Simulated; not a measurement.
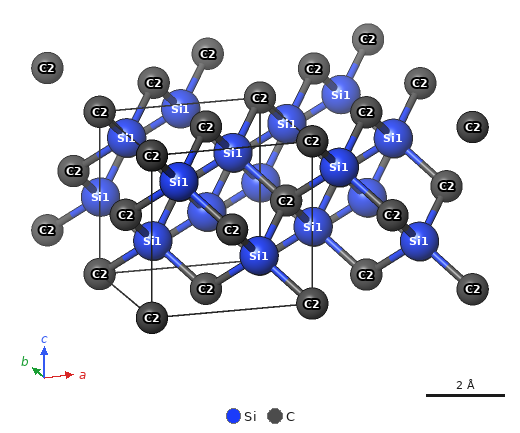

This is crystalline SiC (built on the database structure type) at its r2SCAN-relaxed geometry. Style: ball-and-stick. Shown: the conventional cell (4 times the calculation's cell), repeated 2 × 2 × 1 with one cell outlined, slightly off an axis. Lengths and directions refer to the drawn axes.

These are results of DFT, PBE, plane waves, PAW, not measurements. (plane-wave cutoff 420 eV; k-point mesh 10 × 10 × 10; occupations fermi dirac; smearing width 0.02 eV; no spin polarisation)

Now this is done to it. The cell is strained by −2.9 % along a and none across it (volume −2.9 %). The atoms were relaxed with r2SCAN under that strain, and this is a single point on that geometry.

The input:
```yaml
crystal:
  lattice:
    - [0.0, 2.1780497564, 2.1780497564]
    - [2.1146685085, 0.0, 2.1780497564]
    - [2.1146685085, 2.1780497564, 0.0]
  atoms:
    - { symbol: Si, position: [0.25, 0.25, 0.25] }
    - { symbol: C, position: [0.0, 0.0, 0.0] }
kpoints:
  mp_grid: { grid: [10, 10, 10] }
  band_path:
    path:
      - [0.0, 0.0, 0.0]
      - [-0.5, -0.5, 0.0]
      - [-0.375, -0.375, 0.25]
      - [-0.375, 0.0, 0.375]
      - [0.0, 0.0, 0.5]
      - [-0.5, -0.25, 0.25]
      - [0.0, 0.5, 0.5]
    npoints: 1
hamiltonian:
  xc: pbe
scf:
  occupations: { method: fermi_dirac, width: 0.02 }
  n_extra_bands: 4
output:
  forces: true
  stress: true
  eigenvalues: true
  write_density: true
  write_potential: true
  elf: true
  volumetric_format: npy
```

Run as
```bash
dft run input.yaml --threads 4 --pin off --max-ram 4608MiB --backend cpu --events-out ev --progress --plain --runs-dir out
```

What is the effect?

Energy change: +17.6 meV per atom. Pressure: 3.6 GPa before, 10.6 GPa after. The principal stresses (compression positive) are 15.3 GPa along a and 8.2 GPa across it. All forces vanish by symmetry. Near-neighbour distances before and after: C–Si 1.886 → 1.868 Å. The space group (tolerance 0.01 Å) goes from F-43m (No. 216) to I-4m2 (No. 119).

The changed structure in the same view:

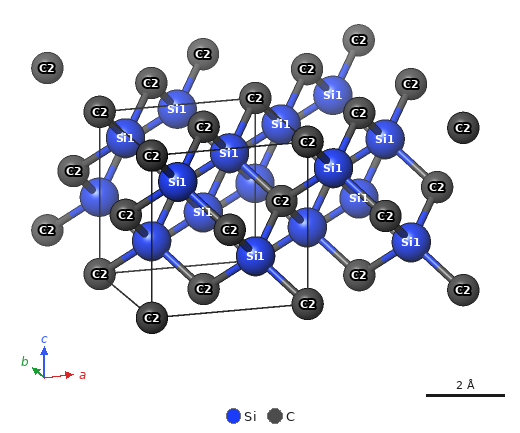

Timing: of two timed runs behind this (PBE single point; inputs of 2 atoms), the shorter took 0.56 s of wall time and the longer 0.92 s, on 4 threads of Arm Neoverse V1. The hosts were shared, and the program was a development build.
